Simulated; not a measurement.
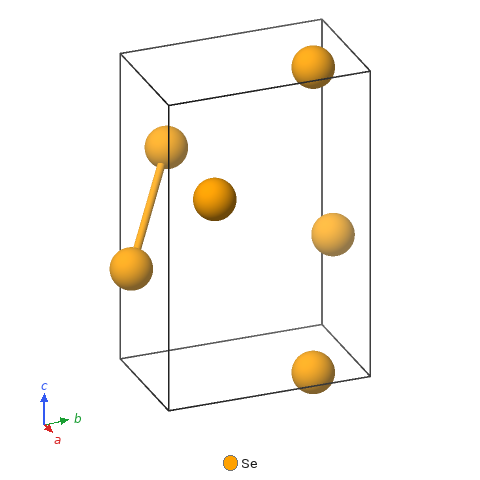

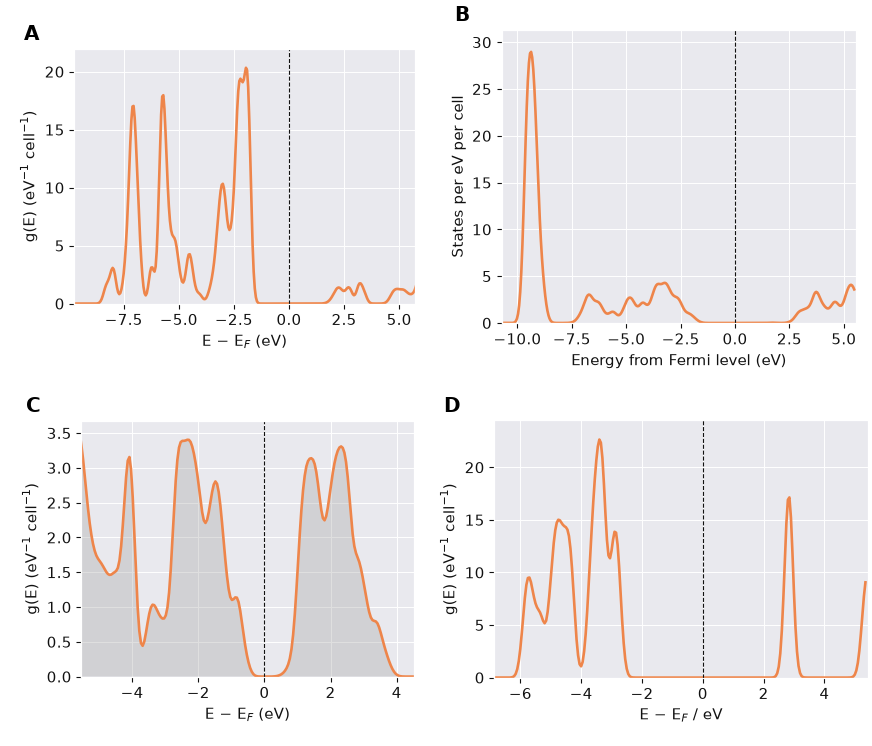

The first picture shows a structure, the second four computed total densities of states of different materials (energies from the Fermi level, put mid-gap where there is a gap; curves built from the levels of the k mesh are broadened by Gaussians of 0.3 to 0.4 eV). The structure was calculated with DFT, r2SCAN, plane waves, PAW, no spin polarisation.

### Which plot belongs to the structure shown?

C. The structure is Se, space group P3_121, 3 atoms in the cell, and the calculation gives a gap of 1.1 eV. The others: A is Cs$_{2}$HgF$_{4}$, space group P-42m (No. 111), 7 atoms in the cell, Cu2WS4-111 type type (r2SCAN+rVV10, gap 3.5 eV); B is ZnS, space group P6_3mc, 4 atoms in the cell (HSE06, gap 3.4 eV); D is CaTiF$_{6}$, space group Fm-3m, 8 atoms in the cell, ZrCrF6-139 type type (r2SCAN+rVV10, gap 5.4 eV).

Timing: 4 timed runs behind this (inputs of 3 to 8 atoms) took 3.4 to 42 s of wall time each, on 4 threads of various AMD EPYC, Arm Neoverse and Intel Xeon processors. The hosts were shared with other jobs. The program was a development build.
